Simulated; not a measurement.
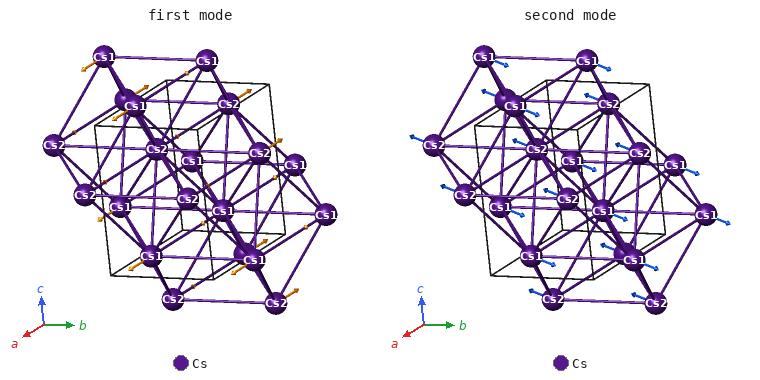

The system is Cs (P6_3/mmc, No. 194; 2 atoms in the cell); the picture shows the reference structure; its two panels give the patterns of the first and the second mode as arrows. The energy is mapped over two normal modes frozen in (zone-centre modes of the 2-atom cell of this scan). Coordinates scanned: (1) amplitude of mode 4 (15 cm⁻¹), largest displacement; (2) amplitude of mode 5 (15 cm⁻¹), largest displacement. Nothing is relaxed (the cell and all other modes fixed). The grid has 5 × 5 points; 15 points were computed and 10 follow by symmetry. Points are written as (first, second). All energies are given in meV per cell relative to the lowest grid point. These are results of an electronic-structure code, DFT LDA, scalar-relativistic, plane waves, PAW, not measurements. Settings: cutoff 420 eV, k-mesh 12×12×6 in the order of the run's cell vectors, gaussian smearing 0.15 eV, no spin polarisation.

Its coordinates:

```
CELL_PARAMETERS angstrom
5.12066 0.00000 0.00000
-2.56033 4.43462 0.00000
0.00000 0.00000 8.48712
ATOMIC_POSITIONS crystal
Cs 0.33333 0.66667 0.25000
Cs 0.66667 0.33333 0.75000
```

The input of one point:

```yaml
crystal:
  lattice:
    - [5.1206602707, 0.0, 0.0]
    - [-2.5603301354, 4.4346218786, 0.0]
    - [0.0, 0.0, 8.4871234797]
  atoms:
    - { symbol: Cs, position: [0.3333333333, 0.6666666667, 0.25] }
    - { symbol: Cs, position: [0.6666666667, 0.3333333333, 0.75] }
basis:
  ecutwfc: 420
kpoints:
  mp_grid: { grid: [12, 12, 6] }
hamiltonian:
  xc: lda
  pseudopotentials: { kind: paw }
scf:
  occupations: { method: gaussian, width: 0.15 }
output:
  forces: true
  stress: true
  eigenvalues: true
  write_density: true
  write_potential: true
  elf: true
  volumetric_format: npy
```

Range: amplitude of mode 4 (15 cm⁻¹), largest displacement from −0.6 to 0.6 Å; amplitude of mode 5 (15 cm⁻¹), largest displacement from −0.6 to 0.6 Å.

What will the energy surface look like?

Answer. The lowest grid point is at (0.0 Å, 0.0 Å). No other kind of well shows on this grid. The highest grid point, (−0.6 Å, −0.6 Å), lies 78.3 meV above the lowest.

| second ↓, first → | −0.6 | −0.3 | 0.0 | 0.3 | 0.6 |
| --- | --- | --- | --- | --- | --- |
| 0.6 | 26.8 | 41.0 | 46.6 | 41.0 | 26.8 |
| 0.3 | 17.6 | 13.0 | 11.0 | 13.0 | 17.6 |
| 0.0 | 31.3 | 8.9 | 0.0 | 8.9 | 31.3 |
| −0.3 | 57.7 | 21.2 | 6.8 | 21.2 | 57.7 |
| −0.6 | 78.3 | 33.7 | 16.2 | 33.7 | 78.3 |

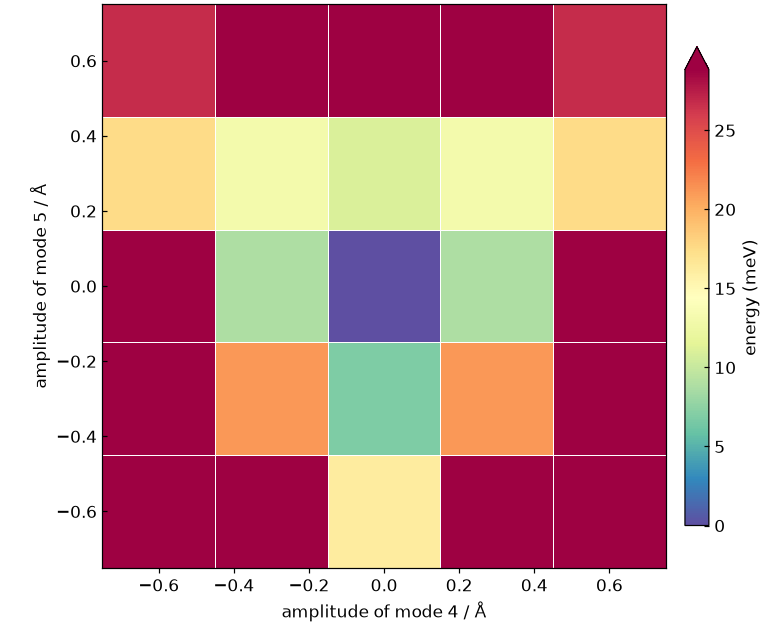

The picture shows one coloured cell a grid point, one colour for all values above the top of the scale.

The whole map (15 points run) took 16 min on 1 thread of Arm Neoverse N1, with other jobs on the host.
